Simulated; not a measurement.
**Geometry relaxation of ScAl4Ga3P8 (charge +1) (part 1 of 2)**

- system: ScAl4Ga3P8 (defect cell, 16 atoms in the cell, total charge +1)
- method: DFT PBE, scalar-relativistic, plane waves, PAW, spin-polarised

The structure derives from a Materials Project entry. It belongs to a series of runs on one base structure; here: Sc on a Ga site (a), charge +1, atoms relaxed at the host's cell. Figures and captions count atoms from 1; the log counts them from 0 in places.

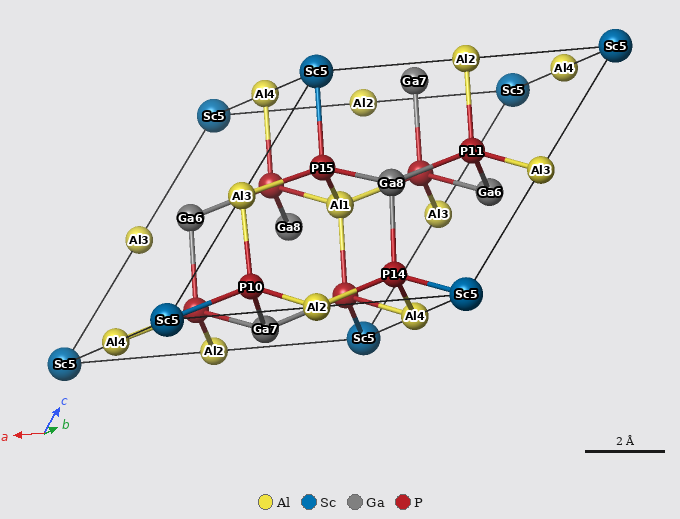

The input geometry (ball-and-stick view of the cell of the calculation, seen at an oblique angle; atoms are numbered from 1 in the order of the input). Near neighbours in the crystal (not all of them lie inside the picture): Al has 4 P at 2.35 to 2.38 Å; Sc has 4 P at 2.48 Å; Ga has 4 P at 2.36 to 2.39 Å; P has 2 Al at 2.38 Å and 2 Ga at 2.39 Å; P has 2 Al at 2.35 Å, 1 Ga at 2.36 Å and 1 Sc at 2.48 Å.

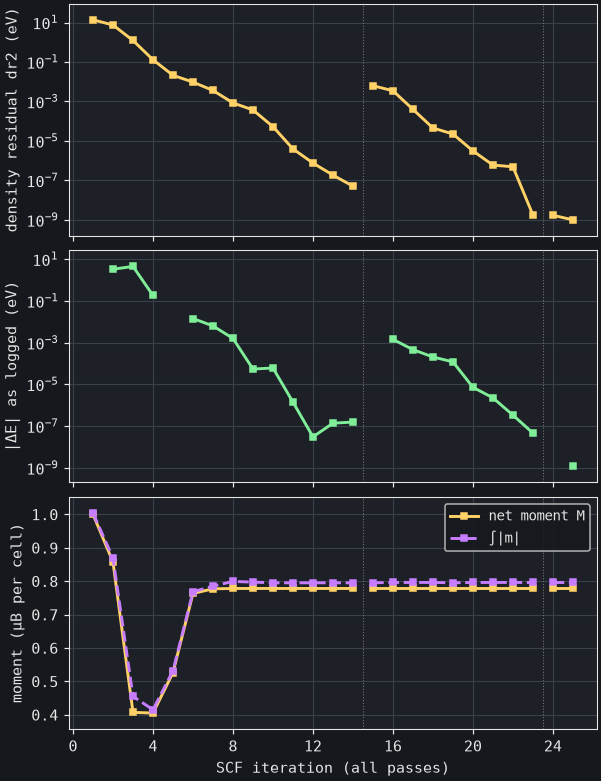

Convergence of the self-consistent field: density residual dr2, size of the energy change and magnetic moment against the SCF iteration. The dotted lines part the SCF passes of the relaxation: geometry steps, rejected trials and re-solves on a re-selected basis. The passes take 14, 9 and 2 iterations. The net moment goes from 1.0 to 0.8 μB per cell.

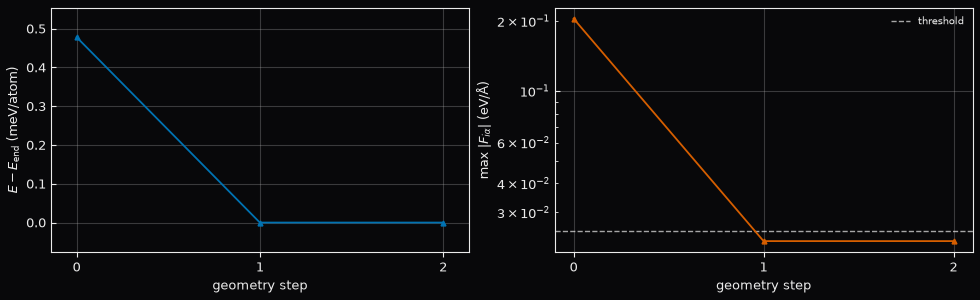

Progress of the relaxation, step by step (the first geometry is step 0 here and step 1 in the log).

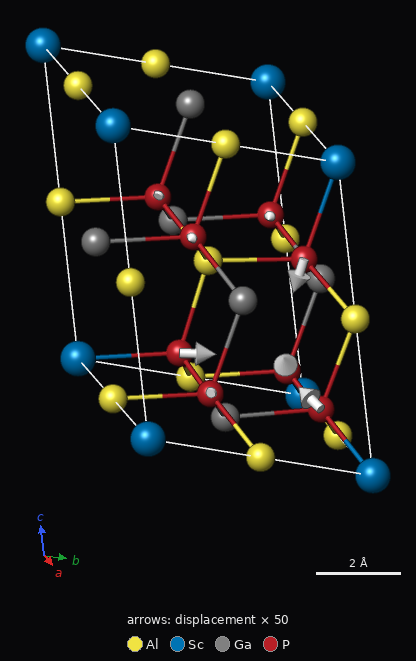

The starting structure with the displacements as white arrows, magnified 50 times (ball-and-stick view of the cell of the calculation, seen slightly off an axis). The energy falls by 0.5 meV per atom in 2 geometry steps. The largest force component goes from 0.21 to 0.023 eV/Å. The largest moves, 0.018 Å, are those of P10, P12, P14 and P15. By element the largest moves are P 0.018 Å, Al 0.001 Å, Ga 0.001 Å. Sc stays in place. The lattice vectors keep their values. Among the contacts that change: Sc5–P10 2.484 → 2.502 Å, Ga7–P10 2.362 → 2.354 Å. (Atoms are counted from 1 in the order of the input.)

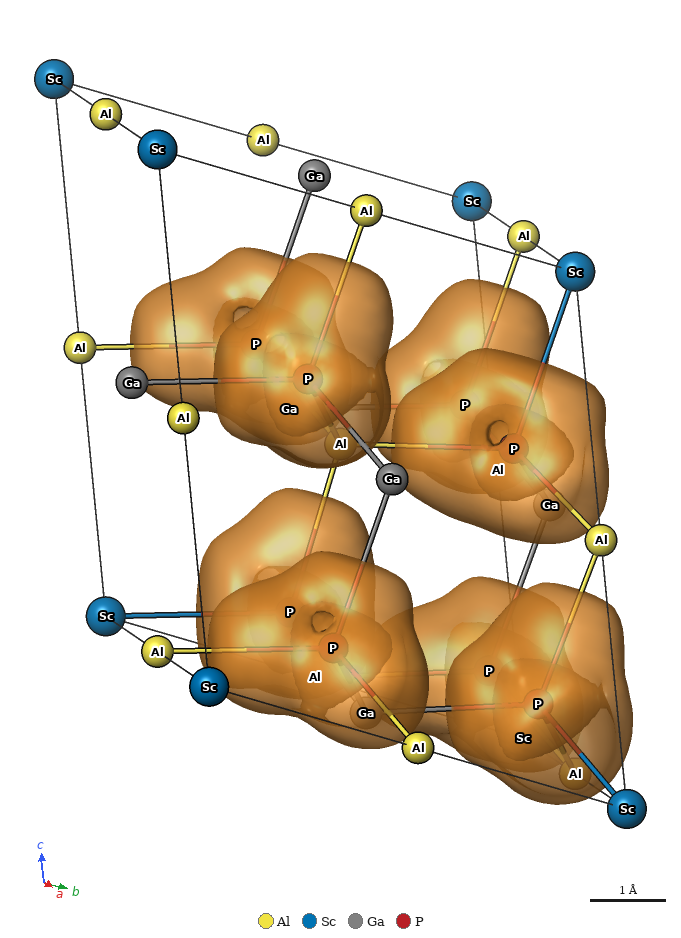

Isosurface of the electron localisation function at 0.7 (orange), seen slightly off an axis. Core shells and regions of very low density are left out. Sticks mark near contacts. The outline is the calculation cell. Ga–P (2.35 Å): the ELF is about 0.75 at the midpoint. The plotted fields are those of the smooth pseudo-waves, so they aren't physical inside the PAW spheres.

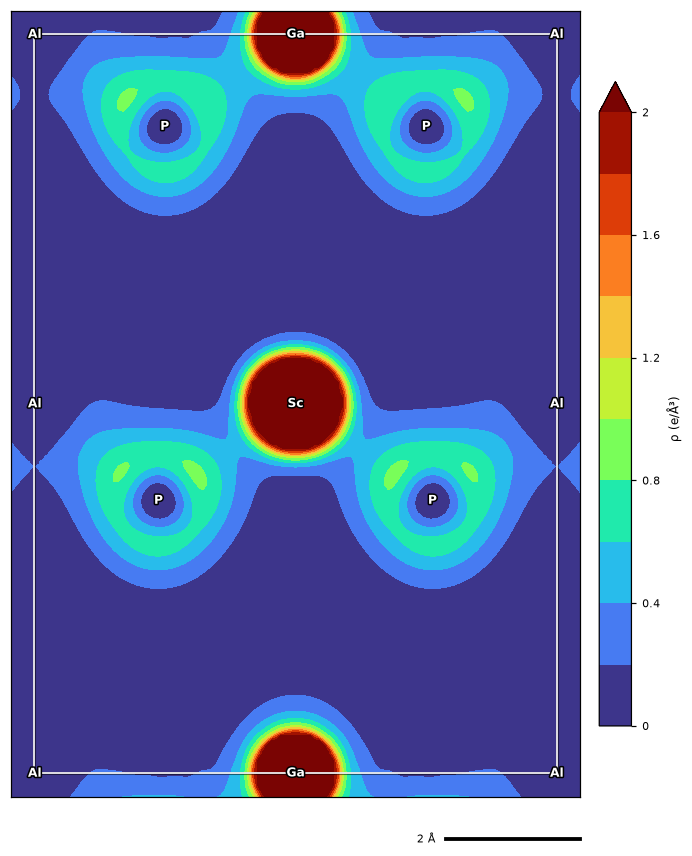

Valence electron density on the (011) plane of the calculation cell. The section cuts through Al, Sc, Ga and P sites. Al–P (2.35 Å): ρ is about 0.52 e/Å³ halfway. Sc–P (2.50 Å): ρ is about 0.44 e/Å³ halfway. Away from the nuclei the density in this plane falls to 0.02 e/Å³ at its lowest.

These pictures come from the run below.

## Input file
```yaml
crystal:
  lattice:
    - [3.8960751457, 3.8960751457, -5.5019999399]
    - [-3.8960751457, 3.8960751457, 5.5019999399]
    - [3.8960751457, -3.8960751457, 5.5019999399]
  atoms:
    - { symbol: Al, position: [0.5, 0.5001426749, 0.4998573251] }
    - { symbol: Al, position: [0.5, -0.0001426749, 0.0001426749] }
    - { symbol: Al, position: [-0.0002853498, -0.0001426749, 0.4998573251] }
    - { symbol: Al, position: [0.0002853498, 0.5001426749, 0.0001426749] }
    - { symbol: Sc, position: [0.0, 0.0, 0.0], spin: 0.2 }
    - { symbol: Ga, position: [0.0, 0.5, 0.5] }
    - { symbol: Ga, position: [0.5, 0.499287275, -0.000712725] }
    - { symbol: Ga, position: [0.5, 0.000712725, 0.500712725] }
    - { symbol: P, position: [0.7500952799, 0.3759009945, 0.6258057146] }
    - { symbol: P, position: [0.7398684748, 0.8703583667, 0.1304898919], spin: 0.2 }
    - { symbol: P, position: [0.2499047201, 0.8757104347, 0.6258057146] }
    - { symbol: P, position: [0.2601315252, 0.390621417, 0.1304898919], spin: 0.2 }
    - { symbol: P, position: [0.2499047201, 0.3741942854, 0.6240990055] }
    - { symbol: P, position: [0.2601315252, 0.8695101081, 0.1296416333], spin: 0.2 }
    - { symbol: P, position: [0.7398684748, 0.8695101081, 0.609378583], spin: 0.2 }
    - { symbol: P, position: [0.7500952799, 0.3741942854, 0.1242895653] }
  host:
    lattice:
      - [3.8960751457, 0.0, 0.0]
      - [0.0, 3.8960751457, 0.0]
      - [0.0, 0.0, 5.5019999399]
    atoms:
      - { symbol: Al, position: [0.5, 0.5, 0.5] }
      - { symbol: Ga, position: [0.0, 0.0, 0.0] }
      - { symbol: P, position: [0.0, 0.5, 0.2511565535] }
      - { symbol: P, position: [0.5, 0.0, 0.7488434465] }
total_charge: 1
basis:
  ecutwfc: 420
  xc_grid: 2
kpoints:
  mp_grid: { grid: [3, 3, 3], shift: [0.0, 0.0, 0.0] }
hamiltonian:
  xc: pbe
scf:
  occupations: { method: gaussian, width: 0.01 }
output:
  forces: true
  stress: false
  eigenvalues: true
  populations: true
  charged_corrections:
    defect_position: [0.0, 0.0, 0.0]
    epsilon: [[11.5754, 0.0, 0.0], [0.0, 11.5754, 0.0], [0.0, 0.0, 11.6347]]
  write_density: true
  write_potential: true
  elf: true
  volumetric_format: npy
magnetization:
  spin_polarized: true
relax:
  adjacent_minimum: "off"
  f_tol: 0.025
  max_steps: 45
```

Run as:
```bash
dft run input.yaml --threads 4 --pin off --max-ram 8192MiB --backend cpu --events-out ev --progress --plain --runs-dir out
```

## Output
```
Engine: dft, aarch64-unknown-linux-gnu
Pseudopotentials: kind: paw
Pseudopotential: Al, paw, valence charge 3, recommended cutoff 420 eV (normal), Al.paw
Pseudopotential: Sc, paw, valence charge 11, recommended cutoff 420 eV (normal), Sc.paw
Pseudopotential: Ga, paw, valence charge 13, recommended cutoff 420 eV (normal), Ga.paw
Pseudopotential: P, paw, valence charge 5, recommended cutoff 420 eV (normal), P.paw
Functional definition: PBE
  parameter kappa = 0.804
  parameter beta = 0.06672455060314922
  exchange = pbe_x(kappa = kappa, mu = beta*pi^2/3)
  correlation = pbe_c(beta = beta)
Crystal: 16 atoms, lattice volume = 334.068 Å³
Basis set: ecut = 420 eV, 6463 PW (Γ), exchange–correlation on 108×108×108 points (8 copies of the dense FFT grid, shifted against one another)
Bands: 67, of which v1, the nominal top of the filled ones, is band 51 counted from 1 (50 counted from 0)
Symmetry: 8 space group operations
Space group: I-4m2 (ITA 119), of the structure as read, at distance tolerance 6.9e-5 Å
Magnetic group: BNS 119.315 (UNI 975), of the structure as read, at distance tolerance 6.9e-5 Å
k-points: 6 of 27 (time reversal used)
Non-local potential: Al, projectors of the file, l = 0: 2, l = 1: 2, l = 2: 1
Non-local potential: Sc, projectors of the file, l = 0: 3, l = 1: 2, l = 2: 3, l = 3: 1
Non-local potential: Ga, projectors of the file, l = 0: 2, l = 1: 2, l = 2: 3, l = 3: 1
Non-local potential: P, projectors of the file, l = 0: 2, l = 1: 2, l = 2: 2
PAW form: soft (Blöchl's): semilocal exchange-correlation on the pseudo side does not see the compensation charge
PAW one-centre angular grid: Al, 110 points (default); XC on 64 Gauss nodes
PAW one-centre angular grid: Sc, 590 points (default); XC on 64 Gauss nodes
PAW one-centre angular grid: Ga, 590 points (default); XC on 64 Gauss nodes
PAW one-centre angular grid: P, 110 points (default); XC on 64 Gauss nodes
Initial density: superposition of atomic densities (chi_scale 0.1, normalization cell, long waves kept (reshape's long-wave potential 0.04 eV rms))
Starting moments: Σ|m| = 1 μB on 5 of 16 sites
Initial wavefunctions: pseudopotential atomic-orbital guess
Functional: x = pbe(κ = 0.804, μ = 0.2195149727645171), c = pbe(β = 0.06672455060314922)
SCF iter   1: F=—  HF=-21686.938207 eV  |F-HF|=—  |Δ(HF+E_count)|=         —  Δρ=2.62e-2 (↑2.62e-2 ↓2.49e-2)  dr2=1.37e1  dr2_m=5.02e-3  M=1.000 μB ∫|m|=1.004 μB  β_m=0.30  ethr=3.10e-3  ⟨swp⟩=7.2  Hψ=3863  notcnv=0  defer=28
Mixer restart at iter 1: flushing history
preconditioner: auto → Kerker (q_TF=auto, 2.235 Å⁻¹)  [metal: Δε(μ)=0.006 eV  Ē_g=10.979 eV  σ=0.010 eV  W_gap=0.31  n_scr=58 (ndim 8)  ℏωp=19.6 eV  f_vac=0.000  D(μ)=27.63/eV (n_scr^D=330)]
spin=Collinear: Kerker preconditioning applied to the charge; magnetization (m = ρ↑ − ρ↓) channel mixes plain (no charge-response kernel on spin).
SCF iter   2: F=—  HF=-21690.257382 eV  |F-HF|=—  |Δ(HF+E_count)|=    3.32e0  Δρ=1.88e-2 (↑1.88e-2 ↓1.85e-2)  dr2=7.48e0  dr2_m=3.64e-3  M=0.857 μB ∫|m|=0.869 μB  β_m=0.65  ethr=3.10e-3  ⟨swp⟩=2.8  Hψ=1063  notcnv=0  defer=119
SCF iter   3: F=—  HF=-21694.792422 eV  |F-HF|=—  |Δ(HF+E_count)|=    4.54e0  Δρ=6.06e-3 (↑4.70e-3 ↓6.06e-3)  dr2=1.23e0  dr2_m=5.76e-3  M=0.407 μB ∫|m|=0.455 μB  β_m=0.82  ethr=3.10e-3  ⟨swp⟩=3.3  Hψ=1372  notcnv=0  defer=125
SCF iter   4: F=—  HF=-21694.608720 eV  |F-HF|=—  |Δ(HF+E_count)|=   1.84e-1  Δρ=2.25e-3 (↑2.25e-3 ↓2.14e-3)  dr2=1.30e-1  dr2_m=2.53e-4  M=0.405 μB ∫|m|=0.415 μB  β_m=0.87  ethr=1.21e-3  ⟨swp⟩=3.6  Hψ=1279  notcnv=0  defer=128
SCF iter   5: F=—  HF=-21694.677960 eV  |F-HF|=—  |Δ(HF+E_count)|=         —  Δρ=1.31e-3 (↑1.12e-3 ↓1.31e-3)  dr2=2.11e-2  dr2_m=7.61e-4  M=0.526 μB ∫|m|=0.532 μB  β_m=0.87  ethr=1.29e-4  ⟨swp⟩=3.2  Hψ=1542  notcnv=0  defer=128
Mixer restart at iter 5: flushing history
SCF iter   6: F=—  HF=-21694.692351 eV  |F-HF|=—  |Δ(HF+E_count)|=   1.44e-2  Δρ=1.24e-3 (↑1.16e-3 ↓1.24e-3)  dr2=9.56e-3  dr2_m=1.69e-3  M=0.763 μB ∫|m|=0.768 μB  β_m=0.72  ethr=2.09e-5  ⟨swp⟩=3.0  Hψ=1491  notcnv=0  defer=128
SCF iter   7: F=—  HF=-21694.685990 eV  |F-HF|=—  |Δ(HF+E_count)|=   6.36e-3  Δρ=6.77e-4 (↑6.12e-4 ↓6.77e-4)  dr2=3.61e-3  dr2_m=7.78e-4  M=0.777 μB ∫|m|=0.785 μB  β_m=0.86  ethr=9.47e-6  ⟨swp⟩=2.7  Hψ=1446  notcnv=0  defer=128
SCF iter   8: F=—  HF=-21694.687594 eV  |F-HF|=—  |Δ(HF+E_count)|=   1.60e-3  Δρ=4.64e-4 (↑3.42e-4 ↓4.64e-4)  dr2=8.43e-4  dr2_m=4.37e-4  M=0.778 μB ∫|m|=0.799 μB  β_m=0.72  ethr=3.57e-6  ⟨swp⟩=2.5  Hψ=1433  notcnv=0  defer=128
SCF iter   9: F=—  HF=-21694.687648 eV  |F-HF|=—  |Δ(HF+E_count)|=   5.43e-5  Δρ=2.57e-4 (↑1.84e-4 ↓2.57e-4)  dr2=3.71e-4  dr2_m=1.28e-4  M=0.778 μB ∫|m|=0.797 μB  β_m=0.86  ethr=8.35e-7  ⟨swp⟩=2.2  Hψ=1104  notcnv=0  defer=128
SCF iter  10: F=—  HF=-21694.687710 eV  |F-HF|=—  |Δ(HF+E_count)|=   6.11e-5  Δρ=5.06e-5 (↑3.45e-5 ↓5.06e-5)  dr2=5.29e-5  dr2_m=3.19e-6  M=0.778 μB ∫|m|=0.795 μB  β_m=0.92  ethr=3.68e-7  ⟨swp⟩=2.2  Hψ=1055  notcnv=0  defer=128
SCF iter  11: F=—  HF=-21694.687711 eV  |F-HF|=—  |Δ(HF+E_count)|=   1.41e-6  Δρ=2.32e-5 (↑2.32e-5 ↓2.17e-5)  dr2=3.95e-6  dr2_m=1.15e-6  M=0.778 μB ∫|m|=0.795 μB  β_m=0.81  ethr=5.24e-8  ⟨swp⟩=2.0  Hψ=1338  notcnv=0  defer=128
SCF iter  12: F=—  HF=-21694.687711 eV  |F-HF|=—  |Δ(HF+E_count)|=   3.06e-8  Δρ=1.39e-5 (↑1.39e-5 ↓1.33e-5)  dr2=7.59e-7  dr2_m=4.43e-7  M=0.778 μB ∫|m|=0.795 μB  β_m=0.69  ethr=3.92e-9  ⟨swp⟩=2.0  Hψ=1361  notcnv=0  defer=128
SCF iter  13: F=—  HF=-21694.687711 eV  |F-HF|=—  |Δ(HF+E_count)|=   1.38e-7  Δρ=6.62e-6 (↑6.62e-6 ↓5.88e-6)  dr2=1.85e-7  dr2_m=9.84e-8  M=0.778 μB ∫|m|=0.795 μB  β_m=0.84  ethr=7.52e-10  ⟨swp⟩=2.0  Hψ=1336  notcnv=0  defer=128
SCF iter  14: F=-21694.687711 eV  HF=-21694.687711 eV  |F-HF|=7.36e-9  |Δ(HF+E_count)|=   1.56e-7  Δρ=1.42e-6 (↑1.28e-6 ↓1.42e-6)  dr2=5.10e-8  dr2_m=4.14e-10  M=0.778 μB ∫|m|=0.795 μB  ethr=1.83e-10  ⟨swp⟩=17.7  Hψ=7051  notcnv=0
SCF 1 converged in 14 iterations: F = -21694.687711 eV  dr2 = 5.10e-8
  greatest PAW one-centre occupation: 0.998 electrons in one spin orbital (limit 2), on the Sc atom at site 4 (counted from 0), in its partial waves of l = 0
relax step   1: F+E_penalty+E_count = -21694.68771092 eV  Δ(F+E_penalty+E_count) = +0.000e0 eV  max|allowed force component| = 2.051e-1 eV/Å  Δτ_max = 0.0000 Å  (14 SCF iters, dr2 threshold 1.56e-5 eV, accepted)
Initial density: handed on by an earlier stage of this run
Starting moments: Σ|m| = 1 μB on 5 of 16 sites; this step starts from the density that it was given
Initial wavefunctions: those handed on with the density
iter 1 solved again at ethr=5.91e-6 eV; its pass at ethr=3.10e-3 eV (dr2=5.97e-3 eV) is discarded
```

The PBE relaxation behind this (16 atoms in its input) took 42 s on 4 threads of Arm Neoverse V1, with a peak memory of 0.89 GiB. The machine was shared with other jobs. The program was a development build.
